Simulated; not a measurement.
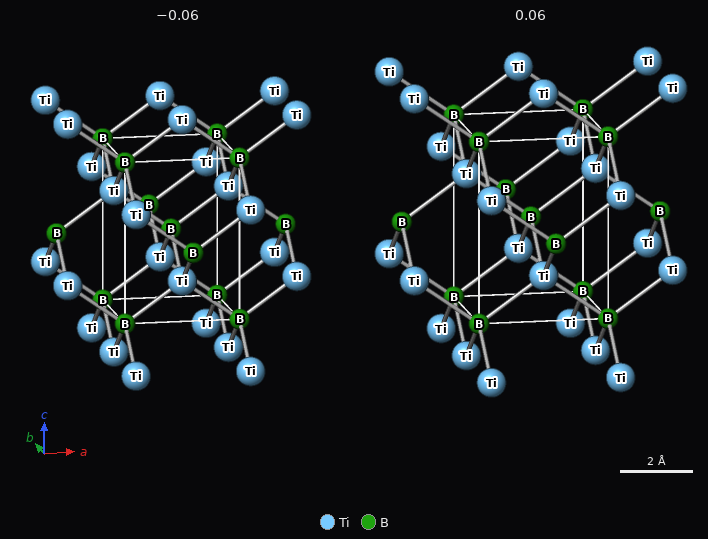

A crystal of TiB (set up in F-43m), under equal strain along all axes (cell held, atoms fixed by symmetry), with energies (extrapolated to zero smearing) counted from the relaxed crystal, which is the row at zero; the cubic crystal is set up in a tetragonal cell with a = a(cubic)/√2 and c = a(cubic). The picture shows the first and the last member. Style: ball-and-stick. Shown: the cell of the calculation, slightly off an axis.

Computed with an electronic-structure code: DFT PBEsol, scalar-relativistic, plane waves, PAW. (plane-wave cutoff 420 eV; k-point mesh 12 × 12 × 10; occupations gaussian; smearing width 0.1 eV; no spin polarisation)

```json
{"strain": "−0.06", "energy (meV/atom)": "188.94", "a (Å)": "3.261", "c (Å)": "4.612"}
{"strain": "−0.04", "energy (meV/atom)": "79.51", "a (Å)": "3.331", "c (Å)": "4.710"}
{"strain": "−0.02", "energy (meV/atom)": "?", "a (Å)": "?", "c (Å)": "?"}
{"strain": "0.0", "energy (meV/atom)": "0.00", "a (Å)": "3.470", "c (Å)": "4.907"}
{"strain": "0.02", "energy (meV/atom)": "17.06", "a (Å)": "3.539", "c (Å)": "5.005"}
{"strain": "0.04", "energy (meV/atom)": "64.68", "a (Å)": "3.608", "c (Å)": "5.103"}
{"strain": "0.06", "energy (meV/atom)": "138.22", "a (Å)": "3.678", "c (Å)": "5.201"}
```

> One row is withheld. What does the calculation give there?

A parabola through three neighbouring rows (−0.06, −0.04, 0.0) gives, with Lagrange weights, (−0.3333)(188.94) + (1.0000)(79.51) + (0.3333)(0.00) = 16.54 meV/atom. The calculation gives 18.81 meV/atom (a = 3.400 Å, c = 4.809 Å). The estimate is 2.27 meV/atom too low. From the first member to the last: B–Ti 1.997 → 2.252 Å.

The whole series:

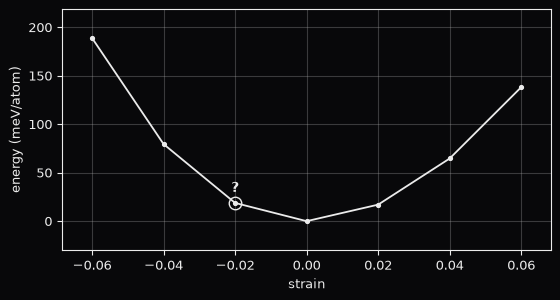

Time and hardware: 7 of the runs behind this (PBEsol single point; inputs of 4 atoms) took 14 to 31 s of wall time each (median 17 s), on one thread (processor not recorded). Launch command of the longest: `dft run input.yaml --threads 1 --pin off --max-ram 1331MiB --backend cpu --events-out ev --progress --plain --runs-dir out`. The program was a development build.
